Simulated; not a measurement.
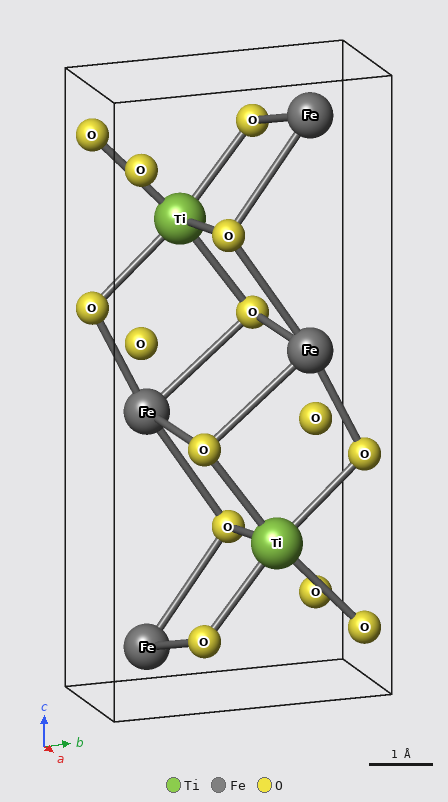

This ball-and-stick model is shown slightly off an axis. The frame is the cell (the run's own, in a reduced setting); atoms at its boundary are shown with their periodic copies.

```cif
data_structure
_symmetry_space_group_name_H-M 'P 1'
_symmetry_Int_Tables_number 1
_cell_length_a 3.7641
_cell_length_b 5.2923
_cell_length_c 10.0341
_cell_angle_alpha 90.000
_cell_angle_beta 90.000
_cell_angle_gamma 110.831
_cell_volume 186.82
loop_
_atom_site_label
_atom_site_type_symbol
_atom_site_fract_x
_atom_site_fract_y
_atom_site_fract_z
_atom_site_occupancy
Ti1 Ti 0.19000 0.38000 0.75000 1
Ti2 Ti 0.81000 0.62000 0.25000 1
Fe1 Fe 0.13500 0.27000 0.44000 1
Fe2 Fe 0.86500 0.73000 0.94000 1
Fe3 Fe 0.86500 0.73000 0.56000 1
Fe4 Fe 0.13500 0.27000 0.06000 1
O1 O 0.73000 0.46000 0.75000 1
O2 O 0.27000 0.54000 0.25000 1
O3 O 0.04500 0.09000 0.89000 1
O4 O 0.95500 0.91000 0.39000 1
O5 O 0.95500 0.91000 0.11000 1
O6 O 0.04500 0.09000 0.61000 1
O7 O 0.31000 0.62000 0.90500 1
O8 O 0.69000 0.38000 0.40500 1
O9 O 0.69000 0.38000 0.09500 1
O10 O 0.31000 0.62000 0.59500 1
```

Theory: DFT, PAW plane waves, PBE+U. Numerical settings: a kinetic-energy cutoff of 420 eV, k-points about 0.36 Å⁻¹ apart, Fermi-Dirac smearing of 0.017 eV, U_eff = 4.70 eV on Fe d, U_eff = 5.81 eV on Ti d, collinear spins.

Where do the moments sit, and how are they aligned?

Answer. In the lowest state found: antiferromagnetic (within this cell). Site moments: 2 Fe +3.8 μB and 2 Fe −3.8 μB. The net spin moment of the whole cell is 0.0 μB.

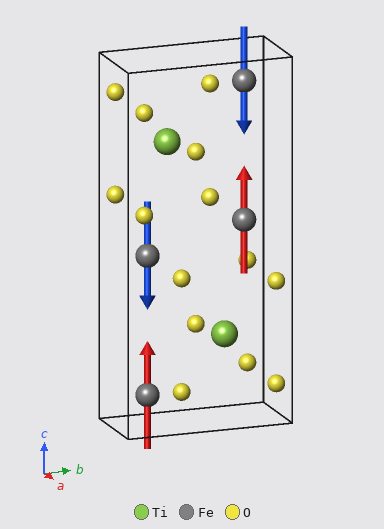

Arrows are the site magnetic moments above 0.25 μB (those induced on non-metal atoms are left out); longer means larger, and red and blue are up and down (without spin-orbit coupling the axis itself is arbitrary).

The model is a structure as deposited in the Crystallography Open Database, scaled to 103.2 % of the listed volume; its atoms and cell weren't optimised. A calculation with the program used it as input.

At this level of theory the cell isn't at rest (compressed, at 8 GPa and force components up to 1.7 eV/Å), so its distances can differ from those at equilibrium, the more so the softer the solid, and its magnetic state may change on relaxation.

The run behind this (16 atoms in its input) needed 97 s on 2 threads (processor not recorded). The program was a development build.
